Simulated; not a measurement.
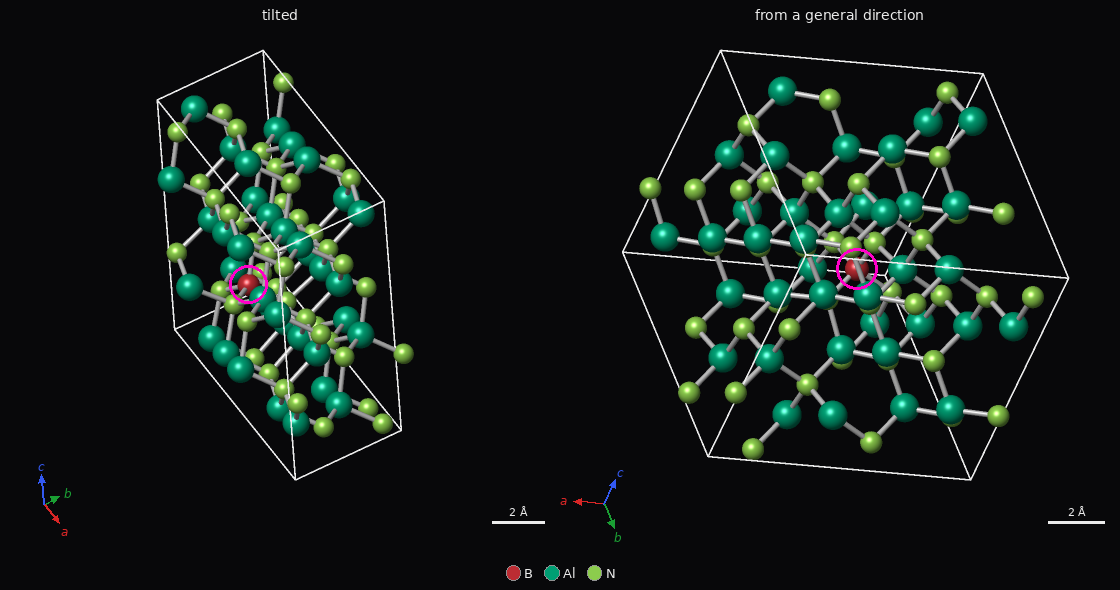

Crystal structure, ball-and-stick style, seen slightly off an axis and from a general direction. The parallelepiped is the supercell. The host is AlN, in a cell of 64 sites, and the cell is neutral. A ring marks the defect's site.

Q: What imperfection does the supercell contain?

A: Boron on an aluminium site (a substitutional impurity). It is bonded to four N in a tetrahedral arrangement at about 1.7 Å.

The atoms were relaxed in the host's cell with DFT PBE, scalar-relativistic, plane waves, PAW.

Cost: the PBE relaxation behind this (64 atoms in its input) needed 1.7 min of wall time on 8 threads of Arm Neoverse V1, with a peak memory of 2.7 GiB. The machine was shared, so the time is rough. The program was a development build.
